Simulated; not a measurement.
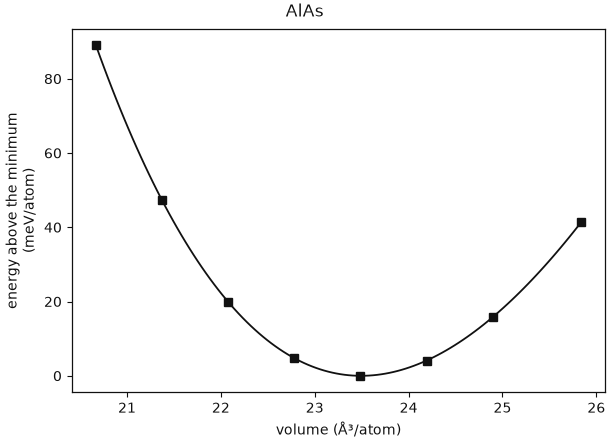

The figure shows the energy above the minimum against volume for AlAs, space group P6_3mc (No. 186).

Starting cell:
```
CELL_PARAMETERS angstrom
4.04170 0.00000 0.00000
-2.02085 3.50022 0.00000
0.00000 0.00000 6.64093
ATOMIC_POSITIONS crystal
Al 0.33333 0.66667 0.00069
Al 0.66667 0.33333 0.50069
As 0.33333 0.66667 0.37531
As 0.66667 0.33333 0.87531
```

Method: third-order Birch-Murnaghan fit to density functional energies at scaled volumes of the given relaxed cell, shape and atoms relaxed at each volume; energies count from the fitted minimum; plane waves with PAW datasets, Γ-centred k mesh. Level: PBE, no spin polarisation.

wave cutoff 420 eV; k mesh 9×9×4; occupations Gaussian; smearing width 0.02 eV.

**Give the fitted equation-of-state parameters.**

A third-order Birch–Murnaghan fit gives V0 = 23.49 Å³/atom, B0 = 67 GPa and B′ = 4.3.

Caveats: odd k mesh can miss points on the zone edge.

The computed values:

| volume (Å³/atom) | energy above the minimum (meV/atom) |
| --- | --- |
| 20.669 | 89.0 |
| 21.373 | 47.3 |
| 22.078 | 19.9 |
| 22.782 | 4.7 |
| 23.487 | 0.0 |
| 24.192 | 4.1 |
| 24.896 | 15.8 |
| 25.836 | 41.3 |

Wall times with 4 atoms in the input, where recorded: PBE fixed-volume relaxation (7 runs), 10 to 18 s each; PBE cell relaxation, 24 s. They ran on one thread of Arm Neoverse V2. This isn't a like-for-like benchmark. The hosts were shared, so the times are rough. The program was a development build.
